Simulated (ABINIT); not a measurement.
# Bi2Te3 (Tellurobismuthite) (R-3m) in ABINIT: equation of state

Aim: energy against volume of Bi2Te3 (Tellurobismuthite) in PBEsol, for its equilibrium volume and stiffness.

All numbers are computed with ABINIT 10.8.3 (patched build); they aren't measurements. Logs are shortened: lines on timing, memory, paths and dates and some standing lists are left out, and cuts for length are marked. The log counts tension as positive stress, the text compression.

### Step 1. Starting point

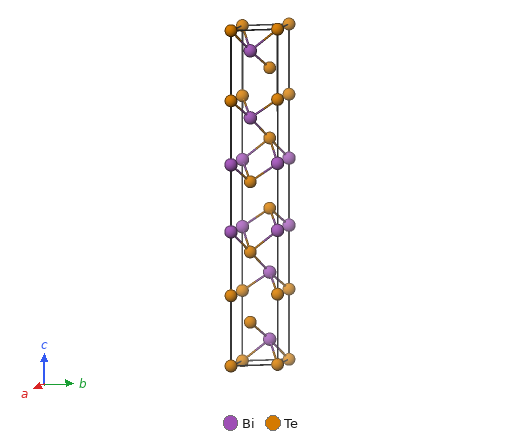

The structure, seen slightly off an axis (bismuth purple, tellurium orange).

### Step 2. Equation of state, PBEsol

The input, run.abi:

```
ndtset 7
scalecart1 3*0.9795861087
scalecart2 3*0.9864848297
scalecart3 3*0.9932883884
scalecart4 3*1.0000000000
scalecart5 3*1.0066227096
scalecart6 3*1.0131594038
scalecart7 3*1.0196128224

pp_dirpath "./"
pseudos "Bi.GGA_PBE-JTH.xml, Te.GGA_PBE-JTH.xml"

acell 3*1.0
rprim
     4.1441693913     2.3926373136    19.2103258743
    -4.1441693913     2.3926373136    19.2103258743
     0.0000000000    -4.7852746273    19.2103258743
ntypat 2
znucl 83 52
natom 5
typat 1 1 2 2 2
xred
     0.6000000000     0.6000000000     0.6000000000
     0.4000000000     0.4000000000     0.4000000000
     0.7905000000     0.7905000000     0.7905000000
     0.2095000000     0.2095000000     0.2095000000
     0.0000000000     0.0000000000     0.0000000000

ecut 22.0
pawecutdg 44.0
pawxcdev 0

kptopt 1
ngkpt 7 7 7
nshiftk 1
shiftk 0.0 0.0 0.0

ixc -116133

nband 29
occopt 3
tsmear 0.05 eV

nstep 100
tolvrs 1.0e-9

iomode 3
prtwf 0
prtden 0
prteig 0
prtebands 0
enunit 2
```

Potentials or basis: JTH PAW PBE v2.0.

Launch:

```console
mpirun --bind-to none -np 4 abinit run.abi > log 2>&1
```

run.abo:

```text
.Version 10.8.3 of ABINIT
 DATASET    1 : space group R-3 m (#166); Bravais hR (rhombohedral)
================================================================================
 Values of the parameters that define the memory need for DATASET  1.
     intxc =       0    ionmov =       0      iscf =      17    lmnmax =      18
     lnmax =       6     mgfft =      90  mpssoang =       3    mqgrid =    3001
     natom =       5  nloc_mem =       2    nspden =       1   nspinor =       1
    nsppol =       1      nsym =      12    n1xccc =       1    ntypat =       2
    occopt =       3   xclevel =       2
       mpw =        5326          nfft =      729000          nkpt =          44
Pmy_natom=         2
 PAW method is used; the additional fine FFT grid is defined by:
   mgfftf=       120    nfftf =   1728000
================================================================================
================================================================================
[... 77 lines left out ...]
================================================================================
 Values of the parameters that define the memory need for DATASET  7.
     intxc =       0    ionmov =       0      iscf =      17    lmnmax =      18
     lnmax =       6     mgfft =      90  mpssoang =       3    mqgrid =    3001
     natom =       5  nloc_mem =       2    nspden =       1   nspinor =       1
    nsppol =       1      nsym =      12    n1xccc =       1    ntypat =       2
    occopt =       3   xclevel =       2
       mpw =        6010          nfft =      729000          nkpt =          44
Pmy_natom=         2
 PAW method is used; the additional fine FFT grid is defined by:
   mgfftf=       125    nfftf =   1953125
================================================================================
================================================================================

--------------------------------------------------------------------------------
------------- Echo of variables that govern the present computation ------------
--------------------------------------------------------------------------------
 -outvars: echo values of preprocessed input variables --------
            acell      1.0000000000E+00  1.0000000000E+00  1.0000000000E+00 Bohr
              amu      2.08980370E+02  1.27600000E+02
             ecut      2.20000000E+01 Hartree
           enunit           2
              ixc     -116133
           jdtset        1    2    3    4    5    6    7
         kptrlatt        7    0    0      0    7    0      0    0    7
          kptrlen1     5.68339907E+01
          kptrlen2     5.72342433E+01
          kptrlen3     5.76289747E+01
          kptrlen4     5.80183715E+01
          kptrlen5     5.84026103E+01
          kptrlen6     5.87818587E+01
          kptrlen7     5.91562755E+01
            natom           5
            nband          29
           ndtset           7
            ngfft          90      90      90
          ngfftdg1        120     120     120
          ngfftdg2        120     120     120
          ngfftdg3        120     120     120
          ngfftdg4        120     120     120
          ngfftdg5        120     120     120
          ngfftdg6        120     120     120
          ngfftdg7        125     125     125
             nkpt          44
            nstep         100
             nsym          12
           ntypat           2
           occopt           3
        pawecutdg      4.40000000E+01 Hartree
         pawxcdev           0
           prtden           0
        prtebands           0
           prteig           0
            prtwf           0
            rprim1     4.0595707678E+00  2.3437942756E+00  1.8818168370E+01
                      -4.0595707678E+00  2.3437942756E+00  1.8818168370E+01
                       0.0000000000E+00 -4.6875885512E+00  1.8818168370E+01
            rprim2     4.0881602362E+00  2.3603004128E+00  1.8950695049E+01
                      -4.0881602362E+00  2.3603004128E+00  1.8950695049E+01
                       0.0000000000E+00 -4.7206008258E+00  1.8950695049E+01
            rprim3     4.1163553359E+00  2.3765788613E+00  1.9081393628E+01
                      -4.1163553359E+00  2.3765788613E+00  1.9081393628E+01
                       0.0000000000E+00 -4.7531577226E+00  1.9081393628E+01
            rprim4     4.1441693913E+00  2.3926373136E+00  1.9210325874E+01
                      -4.1441693913E+00  2.3926373136E+00  1.9210325874E+01
                       0.0000000000E+00 -4.7852746273E+00  1.9210325874E+01
            rprim5     4.1716150217E+00  2.4084830557E+00  1.9337550284E+01
                      -4.1716150217E+00  2.4084830557E+00  1.9337550284E+01
                       0.0000000000E+00 -4.8169661115E+00  1.9337550284E+01
            rprim6     4.1987041897E+00  2.4241229942E+00  1.9463122310E+01
                      -4.1987041897E+00  2.4241229942E+00  1.9463122310E+01
                       0.0000000000E+00 -4.8482459884E+00  1.9463122310E+01
            rprim7     4.2254482496E+00  2.4395636843E+00  1.9587094584E+01
                      -4.2254482496E+00  2.4395636843E+00  1.9587094584E+01
                       0.0000000000E+00 -4.8791273687E+00  1.9587094584E+01
          spgroup         166
           tolvrs      1.00000000E-09
           tsmear      1.83746611E-03 Hartree
            typat      1  1  2  2  2
           useylm           1
           xangst1     4.6300415711E-17 -3.1102028570E-11  1.7924662522E+01
                      -1.6380136036E-16 -2.0734627578E-11  1.1949775015E+01
                      -3.2350856259E-16 -4.0977151537E-11  2.3615742873E+01
                       8.8506673290E-17 -1.0859780009E-11  6.2586946640E+00
                       0.0000000000E+00  0.0000000000E+00  0.0000000000E+00
           xangst2     2.8096637606E-16 -3.1321607343E-11  1.8050896699E+01
                      -1.6864488693E-16 -2.0880986172E-11  1.2033931132E+01
                      -3.5718386231E-16 -4.1265840641E-11  2.3782056400E+01
                      -3.0881549238E-18 -1.0936416787E-11  6.3027714306E+00
                       0.0000000000E+00  0.0000000000E+00  0.0000000000E+00
           xangst3    -5.5203494993E-17 -3.1537996701E-11  1.8175389576E+01
                       1.6245054323E-16 -2.1025206258E-11  1.2116926384E+01
                      -3.5740188935E-18 -4.1551200549E-11  2.3946075767E+01
                      -6.6798775226E-18 -1.1011943659E-11  6.3462401937E+00
                       0.0000000000E+00  0.0000000000E+00  0.0000000000E+00
           xangst4    -3.3916666882E-16 -3.1750908035E-11  1.8298199988E+01
                      -2.1806184963E-17 -2.1167052400E-11  1.2198799992E+01
[... 38 lines left out ...]
            xcart5    -1.8144630291E-16 -6.0397002578E-11  3.4807590511E+01
                      -4.0598302015E-17 -4.0264698619E-11  2.3205060341E+01
                      -4.9939970551E-17 -7.9573578417E-11  4.5859000498E+01
                       2.1360328280E-17 -2.1088655216E-11  1.2153650353E+01
                       0.0000000000E+00  0.0000000000E+00  0.0000000000E+00
            xcart6    -1.5998720662E-16 -6.0789670919E-11  3.5033620157E+01
                      -3.9996801654E-17 -4.0526489903E-11  2.3355746772E+01
                      -8.2486455154E-17 -8.0090342215E-11  4.6156794557E+01
                      -3.9566145635E-17 -2.1225811911E-11  1.2232572372E+01
                       0.0000000000E+00  0.0000000000E+00  0.0000000000E+00
            xcart7     5.9168915329E-16 -6.1177265939E-11  3.5256770251E+01
                       2.5894459078E-16 -4.0784728464E-11  2.3504513501E+01
                       1.1073637662E-16 -8.0600589108E-11  4.6450794806E+01
                       1.5349862545E-16 -2.1361172269E-11  1.2310488946E+01
                       0.0000000000E+00  0.0000000000E+00  0.0000000000E+00
             xred      6.0000000000E-01  6.0000000000E-01  6.0000000000E-01
                       4.0000000000E-01  4.0000000000E-01  4.0000000000E-01
                       7.9050000000E-01  7.9050000000E-01  7.9050000000E-01
                       2.0950000000E-01  2.0950000000E-01  2.0950000000E-01
                       0.0000000000E+00  0.0000000000E+00  0.0000000000E+00
            znucl       83.00000   52.00000

================================================================================

 chkinp: Checking input parameters for consistency, jdtset=   1.

 chkinp: Checking input parameters for consistency, jdtset=   2.
[... 36 lines left out ...]
 getcut: wavevector=  0.0000  0.0000  0.0000  ngfft= 120 120 120
         ecut(hartree)=     44.000   => boxcut(ratio)=   2.07239

--- Pseudopotential description ------------------------------------------------
- pspini: atom type   1  psp file is ./Bi.GGA_PBE-JTH.xml
 Pseudopotential format is: paw10
 basis_size (lnmax)=  6 (lmn_size= 18), orbitals=   0   0   1   1   2   2
 Spheres core radius: rc_sph= 2.41230754
 Shapefunction is BESSEL type: shapef(r,l)=aa(1,l)*jl(q(1,l)*r)+aa(2,l)*jl(q(2,l)*r)
 Radius for shape functions =  2.20555141
 Compensation charge density is not taken into account in XC energy/potential

- pspini: atom type   2  psp file is ./Te.GGA_PBE-JTH.xml
 Pseudopotential format is: paw10
 basis_size (lnmax)=  4 (lmn_size=  8), orbitals=   0   0   1   1
 Spheres core radius: rc_sph= 2.31107438
 Shapefunction is SIN type: shapef(r)=[sin(pi*r/rshp)/(pi*r/rshp)]**2
 Radius for shape functions =  2.10488624
 Compensation charge density is not taken into account in XC energy/potential

   1.85482557E+04                                ecore*ucvol(ha*bohr**3)
--------------------------------------------------------------------------------

================================================================================

--- !BeginCycle
iteration_state: {dtset: 1, }
solver: {iscf: 17, nstep: 100, nline: 4, wfoptalg: 10, }
tolerances: {tolvrs: 1.00E-09, }
...
[... 1493 lines left out ...]
-Cartesian components of stress tensor (GPa)         [Pressure= -3.1881E+00 GPa]
- sigma(1 1)=  3.02510335E+00  sigma(3 2)=  6.50484388E-10
- sigma(2 2)=  3.02510335E+00  sigma(3 1)=  0.00000000E+00
- sigma(3 3)=  3.51403319E+00  sigma(2 1)=  0.00000000E+00

== END DATASET(S) ==============================================================
================================================================================

 -outvars: echo values of variables after computation  --------
            acell      1.0000000000E+00  1.0000000000E+00  1.0000000000E+00 Bohr
           etotal1    -1.6943633280E+02
           etotal2    -1.6943816469E+02
           etotal3    -1.6943900322E+02
           etotal4    -1.6943895477E+02
           etotal5    -1.6943811406E+02
           etotal6    -1.6943656608E+02
           etotal7    -1.6943438683E+02
            fcart1     6.7985256612E-19 -5.2478519647E-19  2.5865920938E-03
                       7.0792621466E-19 -1.4551013453E-18 -2.5865920938E-03
                      -3.3068681234E-18 -1.7416112928E-18  6.2411927079E-03
                       1.2251999523E-18  4.2180179714E-18 -6.2411927079E-03
                       6.9388939039E-19 -4.9652013672E-19 -0.0000000000E+00
            fcart2     5.1425494754E-19 -9.0613701210E-20  1.4222789921E-03
                       4.3423162726E-19 -1.1270231836E-18 -1.4222789921E-03
                      -3.3858582164E-18 -8.3882036332E-19  3.3480880759E-03
                       2.1752926745E-18  2.8821161250E-18 -3.3480880759E-03
                       2.6207896706E-19 -8.2565887688E-19 -0.0000000000E+00
[... 80 lines left out ...]
           xangst5    -9.6017248437E-17 -3.1960717349E-11  1.8419383652E+01
                      -2.1483696213E-17 -2.1307160899E-11  1.2279589102E+01
                      -2.6427094311E-17 -4.2108524260E-11  2.4267537962E+01
                       1.1303398936E-17 -1.1159635741E-11  6.4314347920E+00
                       0.0000000000E+00  0.0000000000E+00  0.0000000000E+00
           xangst6    -8.4661583720E-17 -3.2168508487E-11  1.8538993390E+01
                      -2.1165395930E-17 -2.1445694880E-11  1.2359328927E+01
                      -4.3649952246E-17 -4.2381983885E-11  2.4425123791E+01
                      -2.0937502579E-17 -1.1232215939E-11  6.4731985254E+00
                       0.0000000000E+00  0.0000000000E+00  0.0000000000E+00
           xangst7     3.1310841565E-16 -3.2373614938E-11  1.8657079334E+01
                       1.3702757624E-16 -2.1582348841E-11  1.2438052889E+01
                       5.8599166884E-17 -4.2651994912E-11  2.4580702023E+01
                       8.1227974437E-17 -1.1303845555E-11  6.5144302009E+00
                       0.0000000000E+00  0.0000000000E+00  0.0000000000E+00
             xred      6.0000000000E-01  6.0000000000E-01  6.0000000000E-01
                       4.0000000000E-01  4.0000000000E-01  4.0000000000E-01
                       7.9050000000E-01  7.9050000000E-01  7.9050000000E-01
                       2.0950000000E-01  2.0950000000E-01  2.0950000000E-01
                       0.0000000000E+00  0.0000000000E+00  0.0000000000E+00
 Calculation completed.
```

It took 26 min on 4 MPI ranks of AMD EPYC 9R45 (Zen 5), shared host; peak memory 3.6 GiB.

What came out:

| Quantity | Value |
| --- | --- |
| Equilibrium volume | 33.49 Å³/atom |
| Bulk modulus at fixed shape and positions | 54 GPa |
| Pressure derivative of the bulk modulus | 4.6 |

Energy against volume, from the lowest point:
| volume (Å³/atom) | energy (meV/atom) |
| --- | --- |
| 31.839 | 14.53 |
| 32.517 | 4.56 |
| 33.194 | 0.00 |
| 33.871 | 0.26 |
| 34.549 | 4.84 |
| 35.226 | 13.26 |
| 35.904 | 25.12 |

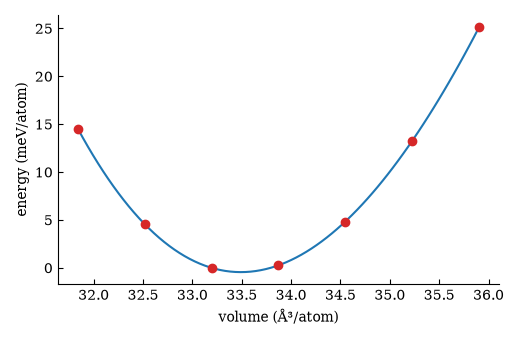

The points and the Birch-Murnaghan fit.

Caveat: pressures at fixed basis lie under the slope of the energies; the cell was scaled at fixed shape and fractional positions, which overstates the stiffness of a crystal with free parameters, most of all of layers and chains; the PAW data sets were made with another functional, which shifts forces and pressure a little.
